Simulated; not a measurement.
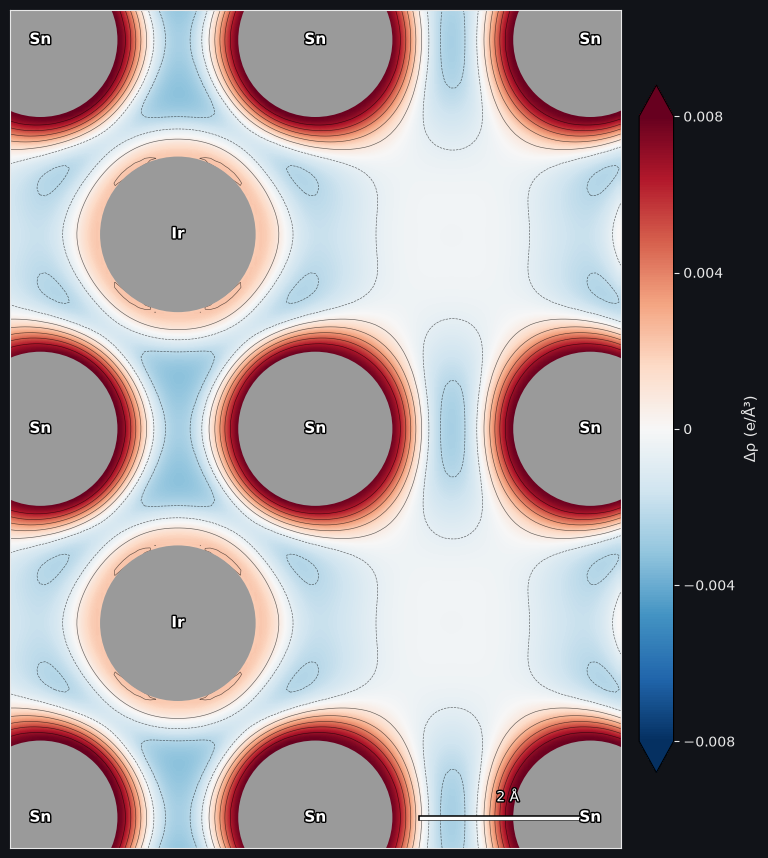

Sn$_{2}$Ir: difference of two self-consistent densities at the same geometry, ρ(LDA) − ρ(PBEsol), on the (110) plane of the conventional cell. Grey discs cover the cores, where the PAW densities can't be compared. Cores are masked to 0.9 Å (Sn) and 0.9 Å (Ir).

Space group Fm-3m. Spin-orbit coupling, left out here, splits and shifts the levels of such heavy elements, by tenths of an eV up to several eV.

Both runs: unnamed code, scalar-relativistic, plane waves and PAW, same cutoff, k-points and PAW files (made with PBE).

> How does the change of level move the electrons?

Against PBEsol, and outside the masked cores, the largest gain lies at the edge of the masked core of Sn, and the largest loss, 0.003 e/Å³, lies 1.7 Å from an iridium nucleus and 1.7 Å from a tin one.
- Bader charges are Sn +0.66 and Ir −1.32 e with PBEsol and Sn +0.63 and Ir −1.26 e with LDA. Among metals such charges hang on how the charge between the atoms is shared out.
- At this volume the pressure is 1 GPa with PBEsol and −2 GPa with LDA.

Timing: of two timed runs behind this (inputs of 3 atoms), the shorter took 40 s of wall time and the longer 47 s, on one thread of Arm Neoverse N1. Launch command: `dft run input.yaml --threads 1 --pin off --max-ram 2560MiB --backend cpu --events-out ev --progress --plain --runs-dir out`. The hosts were shared, and the program was a development build.
